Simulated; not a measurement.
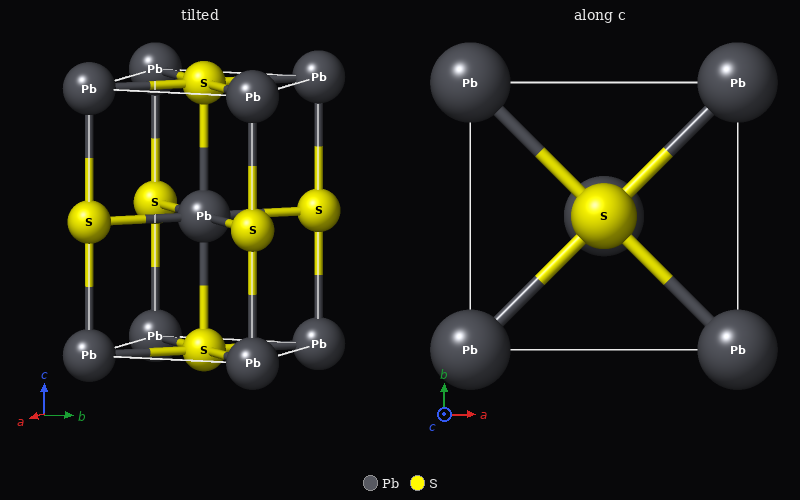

Structure drawing (ball-and-stick), viewed slightly off an axis and along the c axis. Thin lines show the conventional unit cell, with boundary atoms drawn in all their periodic places.

PbS, space group I4/mmm (No. 139), a = 3.98 Å, b = 3.98 Å, c = 6.08 Å, α = 90.00°, β = 90.00°, γ = 90.00°.

Calculation details: DFT PBE, scalar-relativistic, plane waves, PAW; plane waves up to 420 eV, k-points about 0.19 Å⁻¹ apart, Gaussian smearing of 0.03 eV, no spin polarisation.

> Is the electronic structure metallic or gapped?

A semiconductor at this level, with a gap of 0.14 eV on the k-mesh (the true edges may lie between mesh points, so the gap can be somewhat smaller).

> What is the computed pressure?

The computed pressure is 9.0 GPa (compressed: it would expand). The stress isn't hydrostatic: its largest component is 13.1 GPa in size.

It goes back to a structure as deposited in the Crystallography Open Database. The cell was then strained or its atoms displaced on purpose. The program was used for an electronic-structure calculation on it.

At this level of theory the run's own cell isn't at rest (compressed, at 9 GPa), so its distances can differ from those at equilibrium, the more so the softer the solid.

Time and hardware: the PBE single point behind this (2 atoms in its input) took 5.8 s of wall time on one thread of Arm Neoverse V1, with a peak memory of 0.35 GiB. The command was `dft run input.yaml --threads 1 --pin off --max-ram 2560MiB --backend cpu --events-out ev --progress --plain --runs-dir out`. The host was shared, and the program was a development build.
